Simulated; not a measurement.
Consider Sn.

```cif
data_structure
_symmetry_space_group_name_H-M 'P 1'
_symmetry_Int_Tables_number 1
_cell_length_a 4.3350
_cell_length_b 4.9625
_cell_length_c 4.9625
_cell_angle_alpha 89.993
_cell_angle_beta 90.000
_cell_angle_gamma 90.000
_cell_volume 106.76
loop_
_atom_site_label
_atom_site_type_symbol
_atom_site_fract_x
_atom_site_fract_y
_atom_site_fract_z
_atom_site_occupancy
Sn1 Sn 0.00000 0.28023 0.75000 1
Sn2 Sn 0.50000 0.78023 0.75000 1
Sn3 Sn 0.50000 0.21977 0.25000 1
Sn4 Sn 0.00000 0.71977 0.25000 1
```

Space group Cmcm (the run itself found C2/m); a cell that goes back to a database of computed crystals (as listed there, or changed since), not necessarily the ambient phase.

All numbers below come from DFT PBE+D3(BJ), scalar-relativistic, plane waves, PAW.

What can the converged valence pseudo-density and electron localisation function tell about the bonding?

Sn–Sn (3.29 Å): the density is about 0.16 e/Å³ at the midpoint; the ELF is about 0.35 at the midpoint.

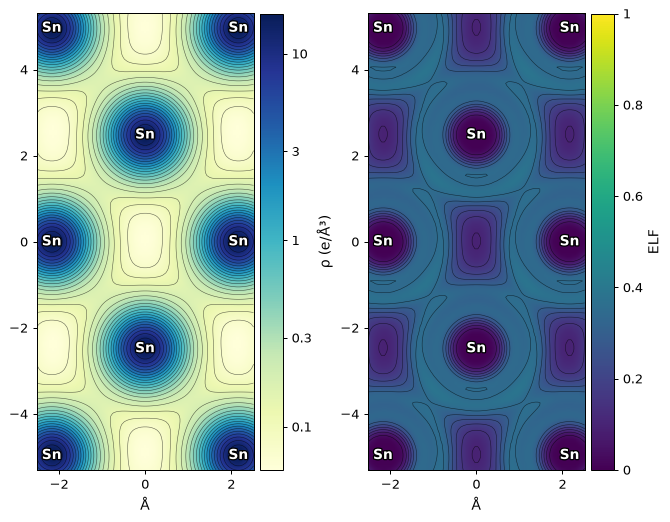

Computed valence pseudo-density and electron localisation function on the (001) plane of the conventional cell, in this order. 

In a PAW calculation such maps are meaningful between the atoms, not at the nuclei.

Cost: the PBE+D3(BJ) single point behind this (2 atoms in its input) needed 26 s of wall time on 2 threads of Arm Neoverse V2, with a peak memory of 0.94 GiB. The command was `dft run input.yaml --threads 2 --pin off --max-ram 5120MiB --backend cpu --events-out ev --progress --plain --runs-dir out`. The host was shared, so the time is rough. The program was a development build.
